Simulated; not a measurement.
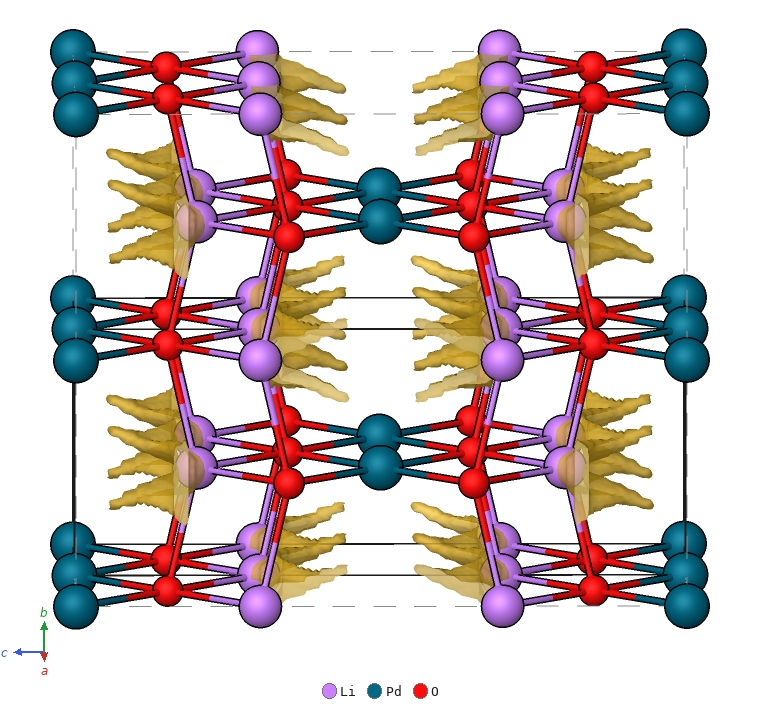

Bond-valence mismatch map for Li+ in Li₂PdO₂ in space group Immm: the yellow surface encloses the points where |V − 1| < 0.1 v.u. (2×2×1 cells, view nearly along [100]). Pale faces close the region where the drawn box cuts it.

At each point the valence sum V of a Li+ ion is computed from the anions within 5 Å (s = exp((R0 − d)/b), R0 fitted to published crystal structures with b = 0.37 Å; R0: Li+–O 1.449 Å). Points too close to the other cations are excluded (2.0 Å from Pd). The other Li+ ions are ignored. This is an empirical screen for pathways, not an energy calculation.

The cell is taken from coordinates from a relaxation at fixed volume with the program, DFT PBE, scalar-relativistic, plane waves, PAW.

```xyz
10
Lattice="3.0083 0.0000 0.0000 0.0000 3.7388 0.0000 0.0000 0.0000 9.1664" Properties=species:S:1:pos:R:3 pbc="T T T"
Li    1.5042    1.8694    7.3493
Li    0.0000    0.0000    6.4002
Pd    0.0000    0.0000    0.0000
O     0.0000    1.8694    5.9706
O     1.5042    0.0000    7.7790
Li    0.0000    0.0000    2.7661
Li    1.5042    1.8694    1.8170
Pd    1.5042    1.8694    4.5832
O     1.5042    0.0000    1.3874
O     0.0000    1.8694    3.1958
```

**What pathways for Li+ does the map suggest at this level (counting the regions that come within 0.6 Å of a Li site)?**

The regions form one-dimensional channels along [100].

**At which mismatch do paths open?**

Already below about 0.06 v.u. the regions form one-dimensional channels along [100]. From a mismatch of about 0.45 v.u. the regions form a three-dimensional network. These are grid estimates, good to about 0.1 v.u.

**What is the valence sum at the Li sites themselves?**

0.99 v.u., against the formal 1.

Run time: the PBE fixed-volume relaxation behind this (5 atoms in its input) took 73 s of wall time on one thread (processor not recorded). The command was `dft run input.yaml --threads 1 --pin off --max-ram 2560MiB --backend cpu --events-out ev --progress --plain --runs-dir out`. The program was a development build.
